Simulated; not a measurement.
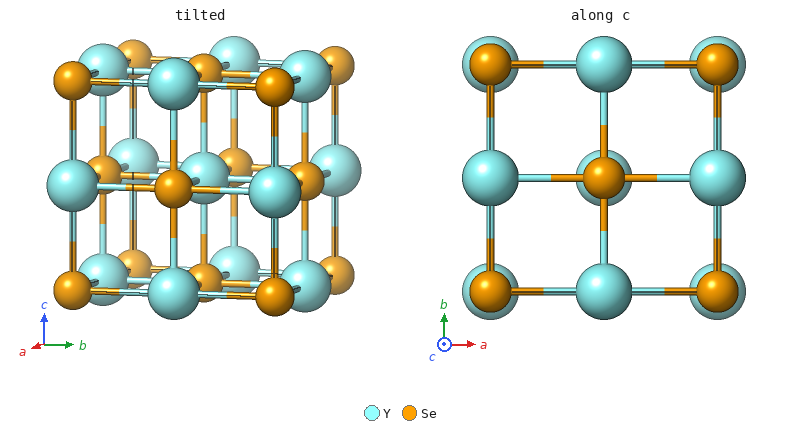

The figure gives a ball-and-stick picture of the atoms, viewed slightly off an axis and along the c axis. The parallelepiped is the conventional unit cell. Cell: a = 5.69 Å, b = 5.69 Å, c = 5.69 Å, α = 90.00°, β = 90.00°, γ = 90.00°.

The model was built from a structure as deposited in the Crystallography Open Database. Earlier steps of the study, as a rule a relaxation of our own, may have changed the cell and positions, so they can lie some per cent off the listed ones. It was run through an electronic-structure code as a DFT input.

**State composition, symmetry and coordination.**

The stoichiometry is YSe. It is face-centred cubic, space group Fm-3m (No. 225). The structure is of the kind named rock salt (NaCl type). In the cell are 4 Y, 4 Se, which makes 4 formula units. Y bonds to six Se in an octahedral arrangement at about 2.8 Å. Around each Se lie six Y in an octahedral arrangement at about 2.8 Å. The bonds build a three-dimensional framework.

Electronic-structure method: DFT PBEsol, scalar-relativistic, plane waves, PAW. Parameters: E_cut = 420 eV, k-points about 0.16 Å⁻¹ apart, Gaussian smearing of 0.1 eV, no spin polarisation.

**Is it conducting or gapped at this level?**

No gap: in this calculation bands cross the Fermi level.

**What net charge does each kind of atom have (Bader)?**

Y +1.57 e; Se -1.57 e.

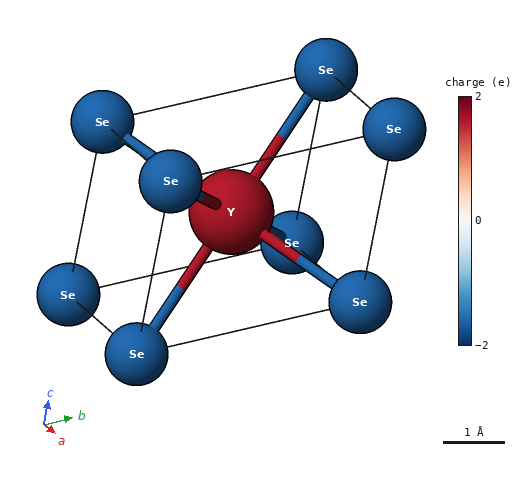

The atoms coloured by those charges. The run's cell of 2 atoms is drawn, so axes and origin can differ from the first picture.

**Has the structure come to rest?**

Yes. All forces vanish to within 0.01 eV/Å. The pressure is 0.0 GPa, close to zero.

Time and hardware: the PBEsol single point behind this (2 atoms in its input) took 21 s on one thread of Arm Neoverse V1, with a peak memory of 0.36 GiB. Command: `dft run input.yaml --threads 1 --pin off --max-ram 2560MiB --backend cpu --events-out ev --progress --plain --runs-dir out`. The host was shared, so the time is rough. The program was a development build.
